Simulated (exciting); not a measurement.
# Re (Fm-3m) in exciting: a series of runs

Aim: see how the results for Re move with the level of theory and the settings. Levels: HTBS, PW91, APBE. Tasks: density of states, equation of state.

All numbers are computed with exciting sodium; they aren't measurements. Logs are shortened: lines on timing, memory, paths and dates and some standing lists are left out, and cuts for length are marked.

### Step 1. The structure

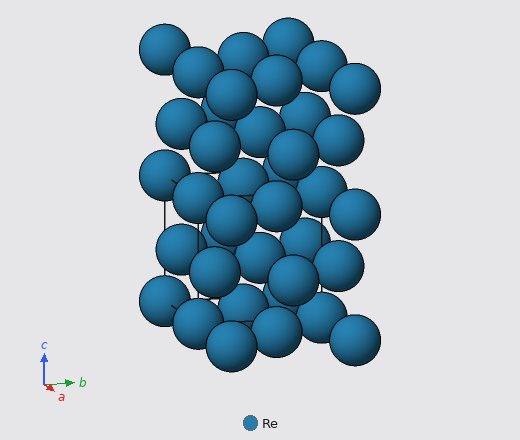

The structure, seen slightly off an axis (rhenium blue).

This isn't the form of Re at room conditions, which is hcp.

### Step 2. Density of states, HTBS (cell strained at random at fixed volume)

Input file run_exciting.py:

```python
import subprocess
import xml.etree.ElementTree as ET
from ase.io import read
from ase.units import Bohr

atoms = read("Re.cif")
import spglib
from ase import Atoms
cell, positions, numbers = spglib.find_primitive((atoms.cell[:], atoms.get_scaled_positions(), atoms.numbers), symprec=1e-5)
atoms = Atoms(numbers, cell=cell, scaled_positions=positions, pbc=True)
rmt = {'Re': 2.3}  # bohr
tasks = """
<groundstate do="fromscratch" ngridk="14 12 12" rgkmax="8" gmaxvr="14" lmaxapw="10" lmaxmat="10" lmaxvr="8" stype="Methfessel-Paxton 1" swidth="0.00499791" nempty="12" ValenceRelativity="iora*" epsengy="1e-05" epspot="1e-05" maxscl="60" outputlevel="high">
  <libxc exchange="XC_GGA_X_HTBS" correlation="XC_GGA_C_PBE"/>
</groundstate>
<properties>
  <dos nwdos="200" winddos="-0.4 0.4" inttype="tetra" ngrdos="100" nsmdos="2" lmirep="true"/>
</properties>
"""

root = ET.Element("input")
ET.SubElement(root, "title").text = "Re"
structure = ET.SubElement(root, "structure", speciespath="./", tshift="false")
crystal = ET.SubElement(structure, "crystal", scale="1.0")
for vector in atoms.cell / Bohr:
    ET.SubElement(crystal, "basevect").text = " ".join(f"{x:.12f}" for x in vector)
symbols = atoms.get_chemical_symbols()
for element in dict.fromkeys(symbols):
    species = ET.SubElement(structure, "species", speciesfile=element + ".xml", rmt=str(rmt[element]))
    for symbol, position in zip(symbols, atoms.get_scaled_positions(wrap=False)):
        if symbol == element:
            ET.SubElement(species, "atom", coord=" ".join(f"{x:.12f}" for x in position))
root.extend(ET.fromstring("<tasks>" + tasks + "</tasks>"))
ET.indent(root)
ET.ElementTree(root).write("input.xml")
subprocess.run(["exciting_smp"], check=True)
```

Input file Re.cif:

```cif
data_Re
_cell_length_a 2.70255295
_cell_length_b 2.78596570
_cell_length_c 2.79740894
_cell_angle_alpha 91.82854798
_cell_angle_beta 117.62383782
_cell_angle_gamma 118.96667396
_space_group_name_H-M_alt 'P-1'
_space_group_name_Hall '-P 1'
_space_group_IT_number 2
loop_
_space_group_symop_operation_xyz
'x,y,z'
'-x,-y,-z'
loop_
_atom_site_label
_atom_site_type_symbol
_atom_site_symmetry_multiplicity
_atom_site_Wyckoff_symbol
_atom_site_fract_x
_atom_site_fract_y
_atom_site_fract_z
_atom_site_occupancy
Re1 Re 1 d 0.5000000000 0.0000000000 0.0000000000 1
```

Potentials or basis: all-electron LAPW+lo, shipped species files, valence relativity iora*.

The run is started by

```sh
$ OMP_NUM_THREADS=1 python run_exciting.py
```

Output:

```text
================================================================================
EXCITING SODIUM started
[... 10 lines left out ...]

 Lattice vectors (cartesian) :
      5.1070849161      0.0000000000      0.0000000000
     -2.5497044020      4.6061048278      0.0000000000
     -2.4510877400     -1.5495963822      4.4199860031

 Reciprocal lattice vectors (cartesian) :
      1.2302880039      0.6810246090      0.9210113133
     -0.0000000000      1.3640995032      0.4782376355
      0.0000000000     -0.0000000000      1.4215396390

 Unit cell volume                           :     103.9747274577
 Brillouin zone volume                      :       2.3856779384

 Species :    1 (Re)
     parameters loaded from                 :    Re.xml
     name                                   :    rhenium
     nuclear charge                         :     -75.00000000
     electronic charge                      :      75.00000000
     atomic mass                            :  339434.59610000
     muffin-tin radius                      :       2.30000000
     # of radial points in muffin-tin       :     450

     atomic positions (lattice) :
       1 :   0.50000000  0.00000000  0.00000000

 Total number of atoms per unit cell        :       1

 Spin treatment                             :    spin-unpolarised

 Number of Bravais lattice symmetries       :       2
 Number of crystal symmetries               :       2

 k-point grid                               :      14   12   12
 Total number of k-points                   :    1012
 k-point set is reduced with crystal symmetries

 R^MT_min * |G+k|_max (rgkmax)              :       8.00000000
 Species with R^MT_min                      :       1 (Re)
 Maximum |G+k| for APW functions            :       3.47826087
 Maximum |G| for potential and density      :      14.00000000
 Polynomial order for pseudochg. density    :       9

 G-vector grid sizes                        :      24    24    24
 Total number of G-vectors                  :    4815

 Maximum angular momentum used for
     APW functions                          :      10
     computing H and O matrix elements      :      10
     potential and density                  :       8
     inner part of muffin-tin               :       2

 Total nuclear charge                       :     -75.00000000
 Total electronic charge                    :      75.00000000
 Total core charge                          :      46.00000000
 Total valence charge                       :      29.00000000

 Effective Wigner radius, r_s               :       0.69171306

 Number of empty states                     :      12
 Total number of valence states             :      27

 Maximum Hamiltonian size                   :     106
 Maximum number of plane-waves              :      79
 Total number of local-orbitals             :      27

 Exchange-correlation type                  :     100
     libxc; exchange: Haas, Tran, Blaha, and Schwarz; correlation: Perdew, Burke & Ernzerhof (see libxc for references)

 Smearing scheme                            :    Methfessel-Paxton order 1, Phys. Rev. B 40, 3616 (1989)
 Smearing width                             :       0.00499791

 Using multisecant Broyden potential mixing
[... 6 lines left out ...]
* Groundstate module started                                                   *
********************************************************************************
 Output level for this task is set to high

++++++++++++++++++++++++++++++++++++++++++++++++++++++++++++++++++++++++++++++++
[... 5 lines left out ...]
+ SCF iteration number :    1                                                  +
++++++++++++++++++++++++++++++++++++++++++++++++++++++++++++++++++++++++++++++++
 Total energy                               :    -16701.97790732
 _______________________________________________________________
 Fermi energy                               :         0.58327988
 Kinetic energy                             :     18914.56933728
 Coulomb energy                             :    -35284.70323224
 Exchange energy                            :      -327.25376730
 Correlation energy                         :        -4.59024505
 Sum of eigenvalues                         :    -10226.43135101
 Effective potential energy                 :    -29141.00068829
 Coulomb potential energy                   :    -28705.57845775
 xc potential energy                        :      -435.42223054
 Hartree energy                             :      5190.98977654
 Electron-nuclear energy                    :    -39087.55801083
 Nuclear-nuclear energy                     :     -1388.13499795
 Madelung energy                            :    -20931.91400337
 Core-electron kinetic energy               :         0.00000000

 DOS at Fermi energy (states/Ha/cell)       :        21.70492201

 Electron charges :
     core                                   :        46.00000000
     core leakage                           :         0.00000298
     valence                                :        29.00000000
     interstitial                           :         2.75855158
     charge in muffin-tin spheres :
                  atom     1    Re          :        72.24144842
     total charge in muffin-tins            :        72.24144842
     total charge                           :        75.00000000

++++++++++++++++++++++++++++++++++++++++++++++++++++++++++++++++++++++++++++++++
+ SCF iteration number :    2                                                  +
++++++++++++++++++++++++++++++++++++++++++++++++++++++++++++++++++++++++++++++++
 Total energy                               :    -16710.77525226
 _______________________________________________________________
 Fermi energy                               :         0.56926770
 Kinetic energy                             :     18909.20856871
 Coulomb energy                             :    -35287.99056630
 Exchange energy                            :      -327.40279114
 Correlation energy                         :        -4.59046354
 Sum of eigenvalues                         :    -10230.00806577
 Effective potential energy                 :    -29139.21663448
 Coulomb potential energy                   :    -28703.59634777
 xc potential energy                        :      -435.62028671
 Hartree energy                             :      5196.25922058
 Electron-nuclear energy                    :    -39096.11478892
 Nuclear-nuclear energy                     :     -1388.13499795
 Madelung energy                            :    -20936.19239241
 Core-electron kinetic energy               :         0.00000000
[... 377 lines left out ...]
++++++++++++++++++++++++++++++++++++++++++++++++++++++++++++++++++++++++++++++++
+ SCF iteration number :   13                                                  +
++++++++++++++++++++++++++++++++++++++++++++++++++++++++++++++++++++++++++++++++
 Total energy                               :    -16716.88568636
 _______________________________________________________________
 Fermi energy                               :         0.54209143
 Kinetic energy                             :     18904.00688464
 Coulomb energy                             :    -35288.82241751
 Exchange energy                            :      -327.48007122
 Correlation energy                         :        -4.59008228
 Sum of eigenvalues                         :    -10233.16468291
 Effective potential energy                 :    -29137.17156755
 Coulomb potential energy                   :    -28701.44915565
 xc potential energy                        :      -435.72241190
 Hartree energy                             :      5199.23826391
 Electron-nuclear energy                    :    -39099.92568346
 Nuclear-nuclear energy                     :     -1388.13499795
 Madelung energy                            :    -20938.09783968
 Core-electron kinetic energy               :         0.00000000

 DOS at Fermi energy (states/Ha/cell)       :        26.53482156

 Electron charges :
     core                                   :        46.00000000
     core leakage                           :         0.00000285
     valence                                :        29.00000000
     interstitial                           :         2.62989920
     charge in muffin-tin spheres :
                  atom     1    Re          :        72.37010080
     total charge in muffin-tins            :        72.37010080
     total charge                           :        75.00000000

 RMS change in effective potential (target) :  0.113496E-07  ( 0.100000E-04)
 Absolute change in total energy   (target) :  0.383432E-05  ( 0.100000E-04)
 Charge distance                   (target) :  0.176260E-08  ( 0.100000E-04)

++++++++++++++++++++++++++++++++++++++++++++++++++++++++++++++++++++++++++++++++
| Convergency criteria checked for the last 2 iterations                       +
| Convergence targets achieved. Performing final SCF iteration                 +
++++++++++++++++++++++++++++++++++++++++++++++++++++++++++++++++++++++++++++++++
 Total energy                               :    -16716.88568879
 _______________________________________________________________
 Fermi energy                               :         0.54209142
 Kinetic energy                             :     18904.00688357
 Coulomb energy                             :    -35288.82241881
 Exchange energy                            :      -327.48007128
 Correlation energy                         :        -4.59008228
 Sum of eigenvalues                         :    -10233.16468320
 Effective potential energy                 :    -29137.17156678
 Coulomb potential energy                   :    -28701.44915480
 xc potential energy                        :      -435.72241198
 Hartree energy                             :      5199.23826606
 Electron-nuclear energy                    :    -39099.92568691
 Nuclear-nuclear energy                     :     -1388.13499795
 Madelung energy                            :    -20938.09784141
 Core-electron kinetic energy               :         0.00000000

 DOS at Fermi energy (states/Ha/cell)       :        26.53481979

 Electron charges :
     core                                   :        46.00000000
     core leakage                           :         0.00000285
     valence                                :        29.00000000
     interstitial                           :         2.62989921
     charge in muffin-tin spheres :
                  atom     1    Re          :        72.37010079
     total charge in muffin-tins            :        72.37010079
     total charge                           :        75.00000000

++++++++++++++++++++++++++++++++++++++++++++++++++++++++++++++++++++++++++++++++
[... 9 lines left out ...]
| EXCITING SODIUM stopped                                                      =
================================================================================
```

Run time: 4.3 min. Hardware: 1 thread of Arm Neoverse V1, shared host; peak memory 0.13 GiB.

What came out:

```
Band gap on the k mesh                            : none (metal or under the smearing width)
All electrons inside the program's atomic spheres : Re 72.37 (radii Re 2.3 bohr)
Density of states at the Fermi level              : 0.98 states/eV per cell
```

States per cell in windows of 1 eV (zero at the Fermi level; states under -8 eV left out):
```tsv
from (eV)	total	Re1 d	Re1 p	Re1 s
-8.0	0.14	0.01	0.01	0.04
-7.0	0.46	0.13	0.02	0.09
-6.0	0.94	0.42	0.03	0.09
-5.0	0.90	0.49	0.03	0.03
-4.0	1.09	0.64	0.05	0.01
-3.0	1.28	0.77	0.06	0.02
-2.0	1.17	0.74	0.06	0.02
-1.0	0.93	0.64	0.04	0.01
0.0	0.95	0.71	0.02	0.01
1.0	0.74	0.59	0.02	0.00
2.0	0.82	0.69	0.01	0.00
3.0	1.12	0.98	0.01	0.01
4.0	0.37	0.29	0.02	0.01
5.0	0.32	0.20	0.03	0.02
6.0	0.32	0.15	0.03	0.03
7.0	0.26	0.09	0.03	0.04
```

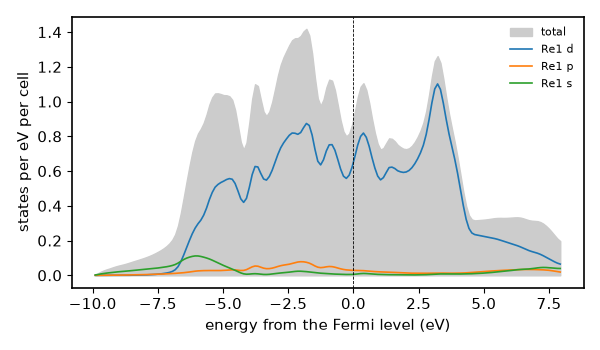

Density of states, up to where the computed bands end.

[end of part 1 of 3]
